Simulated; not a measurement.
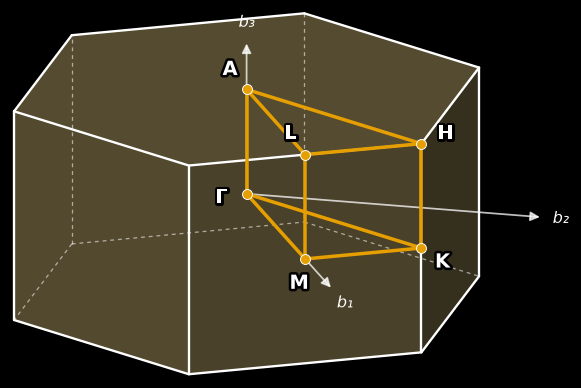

For GaSb, the input geometry of an electronic-structure calculation (not necessarily at equilibrium); the starting structure was generated, so it need not be a known form of this composition: the figure shows the first Brillouin zone with its special points and a band path. Geometry calculated from the standardised cell; symmetry tolerance 0.002 Å.

Labels and path follow the convention of Hinuma et al. (2017), as computed by seekpath; the arrows show the directions of the reciprocal primitive vectors b₁, b₂, b₃.

Question: Which Bravais lattice has this zone?

Answer: A primitive hexagonal lattice (hP; extended symbol hP2). The zone is a hexagonal prism in its combinatorial type: 8 faces (6 with 4 edges, 2 with 6 edges), 18 edges, 12 vertices.

Question: In which order does the conventional band path visit the special points?

Answer: Γ–M–K–Γ–A–L–H–A | L–M | H–K

The PBE single point behind this (4 atoms in its input) took 8 s (wall time) on 2 threads (processor not recorded). Command: `dft run input.yaml --threads 2 --pin off --max-ram 2211MiB --backend cpu --events-out ev --progress --plain --runs-dir out`. The program was a development build.
